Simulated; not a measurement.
```xyz
4
Lattice="3.9557 0.0000 0.0000 0.0000 3.9557 0.0000 0.0000 0.0000 3.9557" Properties=species:S:1:pos:R:3 pbc="T T T"
Ti    0.0000    0.0000    0.0000
Al    0.0000    1.9778    1.9778
Al    1.9778    0.0000    1.9778
Al    1.9778    1.9778    0.0000
```

Space group Pm-3m; a structure from a database of computed crystals, not necessarily the ambient phase.

All numbers below come from Kohn-Sham DFT of a periodic cell, PBEsol, built-in PAW.

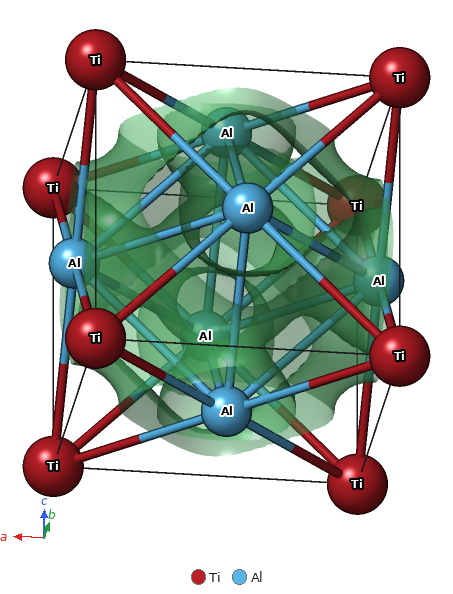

TiAl₃. Isosurface of the electron localisation function at 0.55 (green), seen at an oblique angle. Only the valence region is drawn (cores and ρ < 0.01 e/Å³ removed). Sticks mark near contacts.

Core electrons are frozen (PAW), and the valence fields are smoothed inside the atomic spheres.

Identify the bonds, lone pairs and shells in this picture.

Answer. The ELF exceeds this value in one network that runs through the whole crystal, counted in one cell of 4 atoms. Regions shared between cells count once. Profiles from the grid: Ti–Al (2.80 Å): the ELF is about 0.35 at the midpoint. Al–Al (2.80 Å): the ELF peaks at about 0.65 between the atoms.

Does the calculation give a band gap?

Answer. It has no gap at the Fermi level in this calculation.

A run of the PBEsol single point behind this (4 atoms in its input) took 2.3 s on one thread of Intel Xeon at 2.3 GHz, with a peak memory of 0.37 GiB. Command: `dft run input.yaml --threads 1 --pin off --max-ram 3584MiB --backend cpu --events-out ev --progress --plain --runs-dir out`. The host was shared, and the program was a development build.
